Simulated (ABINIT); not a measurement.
## Phonon bands calculation of HgTe (part 3 of 4)

HgTe (2 atoms in the cell); Kohn-Sham DFT of a periodic cell, PBE, PseudoDojo NC SR PBE v0.4.1 standard, no spin polarisation (ABINIT 10.8.3); cutoff 952.4 eV, 4×4×4 k-mesh, fermi-dirac of 0.05 eV. The structure derives from an entry of the Crystallography Open Database.

Geometry of the input (Å; fractional positions):
```
0.0000  3.2145  3.2145
3.2145  0.0000  3.2145
3.2145  3.2145  0.0000
Hg 0.0000  0.0000  0.0000
Te 0.7500  0.7500  0.7500
```

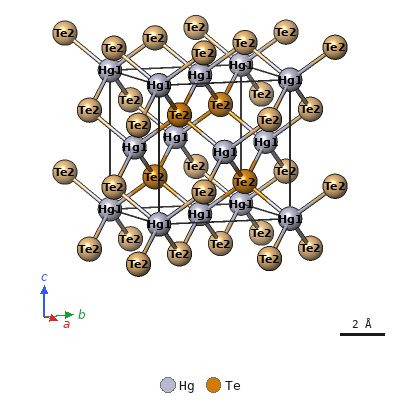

Fig. 1: The structure (ball-and-stick view of the cell 4 times as large as that of the calculation, set on its symmetry axes, seen slightly off an axis; neighbours outside the cell are drawn fainter; atoms are numbered from 1 in the order of the input). An atom can appear more than once, as a periodic image.

### The program's output, continued
```
 2DEtotal=    0.3294110106E+01 Ha. Also 2DEtotal=    0.896373024429E+02 eV
    (2DErelax=   -1.1190911974E+04 Ha. 2DEnonrelax=    1.1194206084E+04 Ha)
    (  non-var. 2DEtotal :    3.2941084324E+00 Ha)

--------------------------------------------------------------------------------
 Perturbation wavevector (in red.coord.)   0.500000  0.000000  0.000000
 Perturbation : displacement of atom   2   along direction   1
 Found     2 symmetries that leave the perturbation invariant.
 symkpt : the number of k-points, thanks to the symmetries,
 is reduced to   144 .

--------------------------------------------------------------------------------

--------------------------------------------------------------------------------

 dfpt_looppert : total number of electrons, from k and k+q
  fully or partially occupied states are    3.600000E+01 and    3.600000E+01.
 Initialisation of the first-order wave-functions :
  ireadwf=   0

--- !BeginCycle
iteration_state: {dtset: 3, }
solver: {iscf: 7, nstep: 80, nline: 4, wfoptalg: 0, }
tolerances: {tolvrs: 1.00E-09, }
...

     iter   2DEtotal(Ha)        deltaE(Ha) residm    vres2
-ETOT  1   12.748678618786     -3.732E+04 4.164E+01 5.062E+03
 ETOT  2   6.5282477166684     -6.220E+00 2.479E-01 1.348E+03
 ETOT  3   6.3835025967483     -1.447E-01 4.163E-03 2.011E+02
 ETOT  4   6.3704666221665     -1.304E-02 2.988E-04 6.046E+01
 ETOT  5   6.3683217837161     -2.145E-03 7.052E-05 1.548E+01
 ETOT  6   6.3675222328666     -7.996E-04 2.983E-05 1.412E+00
 ETOT  7   6.3674328546686     -8.938E-05 7.576E-06 3.155E-02
 ETOT  8   6.3674311261339     -1.729E-06 3.254E-07 1.154E-03
 ETOT  9   6.3674309628468     -1.633E-07 6.339E-08 1.801E-04
 ETOT 10   6.3674309520347     -1.081E-08 6.285E-09 5.516E-05
 ETOT 11   6.3674309497501     -2.285E-09 9.465E-10 3.046E-06
 ETOT 12   6.3674309496191     -1.382E-10 1.057E-10 2.810E-07
 ETOT 13   6.3674309495318     -8.731E-11 1.628E-11 1.267E-08
 ETOT 14   6.3674309495318      7.276E-12 1.512E-12 3.039E-09
 ETOT 15   6.3674309496919      1.528E-10 2.518E-13 2.392E-10

 At SCF step   15       vres2   =  2.39E-10 < tolvrs=  1.00E-09 =>converged.
================================================================================

 ----iterations are completed or convergence reached----

 Mean square residual over all n,k,spin=   48.690E-17; max=  25.179E-14

 2DEtotal=    0.6367430950E+01 Ha. Also 2DEtotal=    0.173266622967E+03 eV
    (2DErelax=   -3.7330517115E+04 Ha. 2DEnonrelax=    3.7336884546E+04 Ha)
    (  non-var. 2DEtotal :    6.3674350984E+00 Ha)

--------------------------------------------------------------------------------
 Perturbation wavevector (in red.coord.)   0.500000  0.000000  0.000000
 Perturbation : displacement of atom   2   along direction   2
 The set of symmetries contains only one element for this perturbation.
 symkpt : not enough symmetry to change the number of k points.

--------------------------------------------------------------------------------

--------------------------------------------------------------------------------

 dfpt_looppert : total number of electrons, from k and k+q
  fully or partially occupied states are    3.600000E+01 and    3.600000E+01.
 Initialisation of the first-order wave-functions :
  ireadwf=   0

--- !BeginCycle
iteration_state: {dtset: 3, }
solver: {iscf: 7, nstep: 80, nline: 4, wfoptalg: 0, }
tolerances: {tolvrs: 1.00E-09, }
...

     iter   2DEtotal(Ha)        deltaE(Ha) residm    vres2
-ETOT  1   10.765137736167     -3.702E+04 4.155E+01 1.087E+03
 ETOT  2   4.6747839696093     -6.090E+00 1.343E-01 3.932E+02
 ETOT  3   4.5583365314726     -1.164E-01 3.219E-03 1.082E+01
 ETOT  4   4.5540079102268     -4.329E-03 3.111E-04 1.506E+00
 ETOT  5   4.5537574938337     -2.504E-04 1.617E-05 8.562E-02
 ETOT  6   4.5537508824330     -6.611E-06 1.268E-06 6.666E-03
 ETOT  7   4.5537496716263     -1.211E-06 7.060E-08 5.413E-04
 ETOT  8   4.5537496123636     -5.926E-08 1.274E-08 4.108E-05
 ETOT  9   4.5537496097879     -2.576E-09 6.113E-10 1.012E-06
 ETOT 10   4.5537496096788     -1.091E-10 1.465E-10 1.079E-07
 ETOT 11   4.5537496097443      6.548E-11 6.417E-12 1.158E-08
 ETOT 12   4.5537496097370     -7.276E-12 1.511E-12 1.550E-10

 At SCF step   12       vres2   =  1.55E-10 < tolvrs=  1.00E-09 =>converged.
================================================================================

 ----iterations are completed or convergence reached----

 Mean square residual over all n,k,spin=   24.386E-16; max=  15.111E-13

 2DEtotal=    0.4553749610E+01 Ha. Also 2DEtotal=    0.123913839498E+03 eV
    (2DErelax=   -3.7027622937E+04 Ha. 2DEnonrelax=    3.7032176686E+04 Ha)
    (  non-var. 2DEtotal :    4.5537489006E+00 Ha)

================================================================================

 ---- first-order wavefunction calculations are completed ----

 ==> Compute Derivative Database <==

  Dynamical matrix, in cartesian coordinates,
   if specified in the inputs, asr has been imposed
     j1       j2             matrix element
  dir pert dir pert     real part    imaginary part

   1    1   1    1         0.0519394350        -0.0000000000
   1    1   2    1        -0.0073036371         0.0000000000
   1    1   3    1        -0.0073036371         0.0000000000
   1    1   1    2         0.0244865109         0.0000000001
   1    1   2    2         0.0273352149        -0.0000000000
   1    1   3    2         0.0273352149        -0.0000000000

   2    1   1    1        -0.0073036371         0.0000000000
   2    1   2    1         0.0519394350        -0.0000000000
   2    1   3    1         0.0073036371        -0.0000000000
   2    1   1    2         0.0273352149        -0.0000000000
   2    1   2    2         0.0244865109         0.0000000001
   2    1   3    2        -0.0273352149         0.0000000000

   3    1   1    1        -0.0073036371         0.0000000000
   3    1   2    1         0.0073036371        -0.0000000000
   3    1   3    1         0.0519394350        -0.0000000000
   3    1   1    2         0.0273352149        -0.0000000000
   3    1   2    2        -0.0273352149         0.0000000000
   3    1   3    2         0.0244865109         0.0000000001

   1    2   1    1         0.0244865412        -0.0000000001
   1    2   2    1         0.0273352538         0.0000000000
   1    2   3    1         0.0273352538         0.0000000000
   1    2   1    2         0.0739920543        -0.0000000000
   1    2   2    2        -0.0122878889         0.0000000000
   1    2   3    2        -0.0122878889         0.0000000000

   2    2   1    1         0.0273352538         0.0000000000
   2    2   2    1         0.0244865412        -0.0000000001
   2    2   3    1        -0.0273352538        -0.0000000000
   2    2   1    2        -0.0122878889         0.0000000000
   2    2   2    2         0.0739920543        -0.0000000000
   2    2   3    2         0.0122878889        -0.0000000000

   3    2   1    1         0.0273352538         0.0000000000
   3    2   2    1        -0.0273352538        -0.0000000000
   3    2   3    1         0.0244865412        -0.0000000001
   3    2   1    2        -0.0122878889         0.0000000000
   3    2   2    2         0.0122878889        -0.0000000000
   3    2   3    2         0.0739920543        -0.0000000000

  Phonon wavevector (reduced coordinates) :  0.50000  0.00000  0.00000
 Phonon energies in Hartree :
   4.579600E-05  4.579600E-05  3.791307E-04  6.206880E-04  6.206880E-04
   6.797193E-04
 Phonon frequencies in cm-1    :
   1.005106E+01  1.005106E+01  8.320958E+01  1.362253E+02  1.362253E+02
   1.491811E+02

================================================================================
== DATASET  4 ==================================================================

--- !DatasetInfo
iteration_state: {dtset: 4, }
dimensions: {natom: 2, nkpt: 256, mband: 26, nsppol: 1, nspinor: 1, nspden: 1, mpw: 4456, }
cutoff_energies: {ecut:  35.0, pawecutdg:  -1.0, }
electrons: {nelect:   3.60000000E+01, charge:   0.00000000E+00, occopt:   3.00000000E+00, tsmear:   1.83747000E-03, }
meta: {optdriver: 1, rfphon: 1, }
...

 mkfilename : getwfk/=0, take file _WFK from output of DATASET   1.

 Exchange-correlation functional for the present dataset will be:
  GGA: Perdew-Burke-Ernzerhof functional - ixc=11
  J.P.Perdew, K.Burke, M.Ernzerhof, PRL 77, 3865 (1996)

 Real(R)+Recip(G) space primitive vectors, cartesian coordinates (Bohr,Bohr^-1):
 R(1)=  0.0000000  6.0745246  6.0745246  G(1)= -0.0823110  0.0823110  0.0823110
 R(2)=  6.0745246  0.0000000  6.0745246  G(2)=  0.0823110 -0.0823110  0.0823110
 R(3)=  6.0745246  6.0745246  0.0000000  G(3)=  0.0823110  0.0823110 -0.0823110
 Unit cell volume ucvol=  4.4829809E+02 bohr^3
 Angles (23,13,12)=  6.00000000E+01  6.00000000E+01  6.00000000E+01 degrees
 setup1 : take into account q-point for computing boxcut.

 getcut: wavevector=  0.5000  0.5000  0.0000  ngfft=  48  48  48
         ecut(hartree)=     35.000   => boxcut(ratio)=   2.05480
--------------------------------------------------------------------------------

 ==>  initialize data related to q vector <==

 The list of irreducible perturbations for this q vector is:
    1)    idir= 1    ipert=   1
    2)    idir= 1    ipert=   2

================================================================================

 The perturbation idir=   2  ipert=   1 is
 symmetric of a previously calculated perturbation.
 So, its SCF calculation is not needed.

 The perturbation idir=   3  ipert=   1 is
 symmetric of a previously calculated perturbation.
 So, its SCF calculation is not needed.

 The perturbation idir=   2  ipert=   2 is
 symmetric of a previously calculated perturbation.
 So, its SCF calculation is not needed.

 The perturbation idir=   3  ipert=   2 is
 symmetric of a previously calculated perturbation.
 So, its SCF calculation is not needed.

--------------------------------------------------------------------------------
 Perturbation wavevector (in red.coord.)   0.500000  0.500000  0.000000
 Perturbation : displacement of atom   1   along direction   1
 The set of symmetries contains only one element for this perturbation.
 symkpt : not enough symmetry to change the number of k points.

--------------------------------------------------------------------------------

--------------------------------------------------------------------------------

 dfpt_looppert : total number of electrons, from k and k+q
  fully or partially occupied states are    3.600000E+01 and    3.600000E+01.
 Initialisation of the first-order wave-functions :
  ireadwf=   0

--- !BeginCycle
iteration_state: {dtset: 4, }
solver: {iscf: 7, nstep: 80, nline: 4, wfoptalg: 0, }
tolerances: {tolvrs: 1.00E-09, }
...

     iter   2DEtotal(Ha)        deltaE(Ha) residm    vres2
-ETOT  1   8.3289626257115     -1.150E+04 1.573E+01 1.993E+04
 ETOT  2   4.2736290066491     -4.055E+00 7.592E-01 5.961E+02
 ETOT  3   4.2215176096374     -5.211E-02 5.614E-03 1.473E+02
 ETOT  4   4.2140166204276     -7.501E-03 4.426E-03 3.870E+01
 ETOT  5   4.2119187919375     -2.098E-03 2.917E-04 2.706E+00
 ETOT  6   4.2117736408723     -1.452E-04 1.563E-04 1.681E-01
 ETOT  7   4.2117626634404     -1.098E-05 1.158E-05 3.980E-03
 ETOT  8   4.2117623124191     -3.510E-07 9.113E-06 6.406E-04
 ETOT  9   4.2117622326782     -7.974E-08 6.248E-07 2.527E-05
 ETOT 10   4.2117622290311     -3.647E-09 6.823E-07 1.118E-06
 ETOT 11   4.2117622289202     -1.110E-10 3.268E-08 7.560E-08
 ETOT 12   4.2117622290675      1.473E-10 4.351E-08 4.951E-09
 ETOT 13   4.2117622291348      6.730E-11 1.870E-09 4.387E-10

 At SCF step   13       vres2   =  4.39E-10 < tolvrs=  1.00E-09 =>converged.
================================================================================

 ----iterations are completed or convergence reached----

 Mean square residual over all n,k,spin=   21.233E-13; max=  18.697E-10

 2DEtotal=    0.4211762229E+01 Ha. Also 2DEtotal=    0.114607888793E+03 eV
    (2DErelax=   -1.1499392272E+04 Ha. 2DEnonrelax=    1.1503604035E+04 Ha)
    (  non-var. 2DEtotal :    4.2117653361E+00 Ha)

--------------------------------------------------------------------------------
 Perturbation wavevector (in red.coord.)   0.500000  0.500000  0.000000
 Perturbation : displacement of atom   2   along direction   1
 The set of symmetries contains only one element for this perturbation.
 symkpt : not enough symmetry to change the number of k points.

--------------------------------------------------------------------------------

--------------------------------------------------------------------------------

 dfpt_looppert : total number of electrons, from k and k+q
  fully or partially occupied states are    3.600000E+01 and    3.600000E+01.
 Initialisation of the first-order wave-functions :
  ireadwf=   0

--- !BeginCycle
iteration_state: {dtset: 4, }
solver: {iscf: 7, nstep: 80, nline: 4, wfoptalg: 0, }
tolerances: {tolvrs: 1.00E-09, }
...

     iter   2DEtotal(Ha)        deltaE(Ha) residm    vres2
-ETOT  1   12.574733491741     -3.722E+04 4.164E+01 2.064E+03
 ETOT  2   6.4600015833869     -6.115E+00 9.868E-01 9.546E+02
 ETOT  3   6.3157616676774     -1.442E-01 2.435E-02 4.146E+01
 ETOT  4   6.3097093283516     -6.052E-03 6.611E-03 1.839E+01
 ETOT  5   6.3084713667351     -1.238E-03 7.836E-04 3.330E+00
 ETOT  6   6.3081505188832     -3.208E-04 2.946E-04 4.404E-01
 ETOT  7   6.3081156219425     -3.490E-05 3.728E-05 1.051E-02
 ETOT  8   6.3081150437149     -5.782E-07 1.975E-05 1.580E-03
 ETOT  9   6.3081148816430     -1.621E-07 2.634E-06 8.954E-05
 ETOT 10   6.3081148726208     -9.022E-09 1.366E-06 3.866E-06
 ETOT 11   6.3081148724389     -1.819E-10 1.925E-07 1.012E-07
 ETOT 12   6.3081148725262      8.731E-11 9.669E-08 2.392E-08
 ETOT 13   6.3081148725698      4.366E-11 1.419E-08 1.373E-09
 ETOT 14   6.3081148723224     -2.474E-10 6.996E-09 5.671E-11

 At SCF step   14       vres2   =  5.67E-11 < tolvrs=  1.00E-09 =>converged.
================================================================================

 ----iterations are completed or convergence reached----

 Mean square residual over all n,k,spin=   53.480E-13; max=  69.964E-10

 2DEtotal=    0.6308114872E+01 Ha. Also 2DEtotal=    0.171652550275E+03 eV
    (2DErelax=   -3.7223883260E+04 Ha. 2DEnonrelax=    3.7230191375E+04 Ha)
    (  non-var. 2DEtotal :    6.3081161126E+00 Ha)

================================================================================

 ---- first-order wavefunction calculations are completed ----

 ==> Compute Derivative Database <==

  Dynamical matrix, in cartesian coordinates,
   if specified in the inputs, asr has been imposed
     j1       j2             matrix element
  dir pert dir pert     real part    imaginary part

   1    1   1    1         0.0418322858         0.0000000000
   1    1   2    2        -0.0587461783        -0.0000000001

   2    1   2    1         0.0418322858         0.0000000000
   2    1   1    2        -0.0587461783        -0.0000000001

   3    1   3    1         0.0723081621         0.0000000000

   1    2   2    1        -0.0587461783         0.0000000001
   1    2   1    2         0.0787525704         0.0000000000

   2    2   1    1        -0.0587461783         0.0000000001
   2    2   2    2         0.0787525704         0.0000000000

   3    2   3    2         0.0921997888         0.0000000000

  Phonon wavevector (reduced coordinates) :  0.50000  0.50000  0.00000
 Phonon energies in Hartree :
  -6.349653E-05 -6.349653E-05  4.446916E-04  6.295925E-04  6.760254E-04
   6.760254E-04
 Phonon frequencies in cm-1    :
  -1.393588E+01 -1.393588E+01  9.759854E+01  1.381796E+02  1.483704E+02
   1.483704E+02

== END DATASET(S) ==============================================================
================================================================================

 -outvars: echo values of variables after computation  --------
            acell      8.5906751191E+00  8.5906751191E+00  8.5906751191E+00 Bohr
           etotal1    -2.7148749579E+02
           etotal2     3.2898192599E+00
           etotal3     4.5537496097E+00
           etotal4     6.3081148723E+00
            fcart1    -1.0995135810E-29 -1.0995135810E-29  3.3331710921E-29
                       1.0995135810E-29  1.0995135810E-29 -3.3331710921E-29
            fcart2     0.0000000000E+00  0.0000000000E+00  0.0000000000E+00
                       0.0000000000E+00  0.0000000000E+00  0.0000000000E+00
            fcart3     0.0000000000E+00  0.0000000000E+00  0.0000000000E+00
                       0.0000000000E+00  0.0000000000E+00  0.0000000000E+00
            fcart4     0.0000000000E+00  0.0000000000E+00  0.0000000000E+00
                       0.0000000000E+00  0.0000000000E+00  0.0000000000E+00
            rprim      0.0000000000E+00  7.0710678120E-01  7.0710678120E-01
                       7.0710678120E-01  0.0000000000E+00  7.0710678120E-01
                       7.0710678120E-01  7.0710678120E-01  0.0000000000E+00
           strten1    -1.5243619835E-04 -1.5243619835E-04 -1.5243619835E-04
                       0.0000000000E+00  0.0000000000E+00  0.0000000000E+00
           strten2     0.0000000000E+00  0.0000000000E+00  0.0000000000E+00
                       0.0000000000E+00  0.0000000000E+00  0.0000000000E+00
           strten3     0.0000000000E+00  0.0000000000E+00  0.0000000000E+00
                       0.0000000000E+00  0.0000000000E+00  0.0000000000E+00
           strten4     0.0000000000E+00  0.0000000000E+00  0.0000000000E+00
                       0.0000000000E+00  0.0000000000E+00  0.0000000000E+00
           xangst      0.0000000000E+00  0.0000000000E+00  0.0000000000E+00
                       4.8217500000E+00  4.8217500000E+00  4.8217500000E+00
             xred      0.0000000000E+00  0.0000000000E+00  0.0000000000E+00
                       7.5000000000E-01  7.5000000000E-01  7.5000000000E-01
 Calculation completed.
```

### File anaddb.abo
```
.Version 10.8.3 of ANADDB
================================================================================

 -outvars_anaddb: echo values of input variables ----------------------

 Flags :
     ifcflag         1
 Miscellaneous information :
         asr         2
      chneut         0
 Interatomic Force Constants Inputs :
      dipdip         0
     dipquad         0
    quadquad         0
      ifcana         0
      ifcout         0
 Description of grid 1 :
        brav         1
       ngqpt         2         2         2
      nqshft         1
      q1shft
                     0.00000000E+00  0.00000000E+00  0.00000000E+00
 Phonon DOS information :
   dosdeltae  2.00000000E-05
    dossmear  4.55633525E-06
 Description of grid 2 (Fourier interp. or BZ sampling):
      ng2qpt        20        20        20
      ngrids         4
      q2shft         0.00000000E+00  0.00000000E+00  0.00000000E+00

================================================================================

 read the DDB information and perform some checks

  ==== Info on the Cryst% object ====
 Real(R)+Recip(G) space primitive vectors, cartesian coordinates (Bohr,Bohr^-1):
 R(1)=  0.0000000  6.0745246  6.0745246  G(1)= -0.0823110  0.0823110  0.0823110
 R(2)=  6.0745246  0.0000000  6.0745246  G(2)=  0.0823110 -0.0823110  0.0823110
 R(3)=  6.0745246  6.0745246  0.0000000  G(3)=  0.0823110  0.0823110 -0.0823110
 Unit cell volume ucvol=  4.4829809E+02 bohr^3
 Angles (23,13,12)=  6.00000000E+01  6.00000000E+01  6.00000000E+01 degrees
 Time-reversal symmetry is present
 Reduced atomic positions [iatom, xred, symbol]:
    1)    0.0000000  0.0000000  0.0000000  Hg
    2)    0.7500000  0.7500000  0.7500000  Te

 DDB file with 5 blocks has been read.

================================================================================

 Calculation of the interatomic forces

       Homogeneous q point set in the B.Z.
 Grid q points  :        8
  1)   0.00000000E+00  0.00000000E+00  0.00000000E+00
  2)   5.00000000E-01  0.00000000E+00  0.00000000E+00
  3)   0.00000000E+00  5.00000000E-01  0.00000000E+00
  4)   5.00000000E-01  5.00000000E-01  0.00000000E+00
  5)   0.00000000E+00  0.00000000E+00  5.00000000E-01
  6)   5.00000000E-01  0.00000000E+00  5.00000000E-01
  7)   0.00000000E+00  5.00000000E-01  5.00000000E-01
  8)   5.00000000E-01  5.00000000E-01  5.00000000E-01

 The interatomic forces have been obtained

================================================================================

 Calculation of phonon density of states

 Average speed of sound partial sums:     0.1008637146E-02 (at units)

 Debye frequency from partial sums:     0.5136843310E-03 (Ha)
-Debye temperature from partial sums:     0.1622086824E+03 (K)

 Average speed of sound:     0.1249384244E-03 (at units)

 Debye frequency from DOS:     0.6362933515E-04 (Ha)
-Debye temperature from DOS:     0.2009255489E+02 (K)

================================================================================

 Treat the first list of vectors

 [... frequencies along the path: see the file of bands ...]
================================================================================

 anaddb : the run completed successfully.
```

Run time: the ABINIT run behind this needed 34 min on 4 MPI ranks of Intel Xeon Platinum 8488C (Sapphire Rapids). The host was shared with other jobs.
